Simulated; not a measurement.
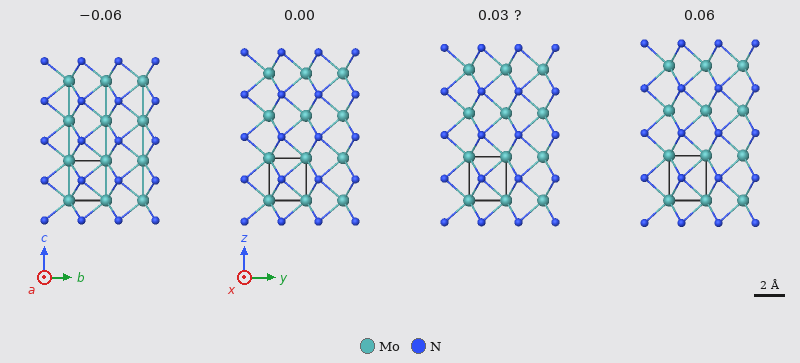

A scan of a crystal of MoN (P-6m2): the cell is strained along z alone, with the atoms kept at their fractional coordinates. x, y and z are the Cartesian axes of the input. Style: ball-and-stick. Shown: the cell of the calculation, repeated 2 × 2 × 3 with one cell outlined, along the a axis.

Method: DFT PBE, scalar-relativistic, plane waves, PAW. (plane-wave cutoff 420 eV; k-point mesh 24 × 24 × 22; occupations gaussian; smearing width 0.15 eV; no spin polarisation). Energies (free energies at the smearing named) are counted from the relaxed crystal.

| strain | energy change (meV/atom) |
| --- | --- |
| −0.0600 | 94.4 |
| −0.0450 | 51.7 |
| −0.0300 | 22.4 |
| −0.0150 | 5.5 |
| 0.0000 | 0.0 |
| 0.0150 | 4.8 |
| 0.0300 | ? |
| 0.0450 | 42.1 |
| 0.0525 | 56.5 |
| 0.0600 | 72.8 |

Estimate the missing energy from the other rows, and compare with the calculation.

A straight line between the two neighbours gives 23.5 meV/atom. A cubic through the four nearest rows (0.0000, 0.0150, 0.0450, 0.0525) gives, with Lagrange weights, (−0.1429)(0.0) + (0.6000)(4.8) + (1.0000)(42.1) + (−0.4571)(56.5) = 19.2 meV/atom. The calculation gives 19.1 meV/atom, so the cubic is 0.1 meV/atom too high and the straight line 4.4 meV/atom too high, as the curve bends upwards here.

The whole profile:

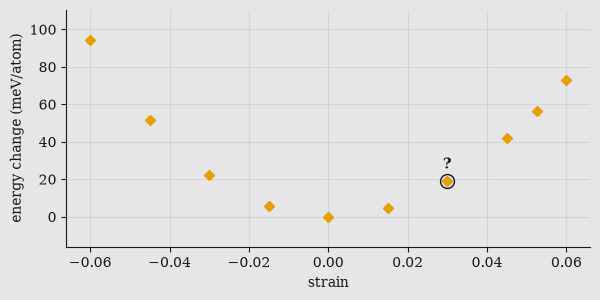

Cost: 10 of the runs behind this (PBE single point; inputs of 2 atoms) needed 19 to 26 s of wall time each (median 19 s), on one thread of Arm Neoverse V1. Launch command: `dft run input.yaml --threads 1 --pin off --max-ram 2560MiB --backend cpu --events-out ev --progress --plain --runs-dir out`. The hosts were shared, and the program was a development build.
